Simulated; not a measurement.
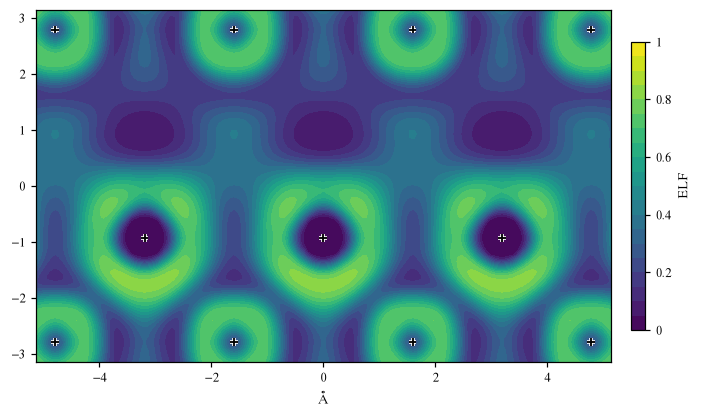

The electron localisation function on a plane through atoms (crosses mark nuclei in the plane).

Computed with Kohn-Sham DFT of a periodic cell, PBE, built-in PAW.

Candidates:
A. Sn, a = 5.88 Å, b = 5.88 Å, c = 3.20 Å, α = 90.00°, β = 90.00°, γ = 90.00°. Space group I4₁/amd; a cell that goes back to a database of computed crystals (as listed there, or changed since), not necessarily the ambient phase.
B. GaAs, a = 5.65 Å, b = 5.65 Å, c = 5.65 Å, α = 90.00°, β = 90.00°, γ = 90.00°. Space group F-43m; computed pressure about 3 GPa in this cell.
C. MoP, a = 3.22 Å, b = 3.22 Å, c = 3.19 Å, α = 90.00°, β = 90.00°, γ = 120.00°. Space group P-6m2; computed pressure about 3 GPa in this cell.

Question: Which candidate gave the map?

Answer: Candidate C: MoP on the (110) plane of the conventional cell, which holds Mo and P. Mo–P (2.45 Å): the ELF peaks at about 0.80 in the valence shell of P, 0.8 Å from its nucleus, and is about 0.45 at the midpoint.

Cost: 3 timed runs behind this (PBE single point; inputs of 2 atoms) took 4.6 to 8.1 s of wall time each, on 2 threads of Intel Xeon at 2.5 GHz (Skylake/Cascade Lake). The hosts were shared with other jobs. The program was a development build.
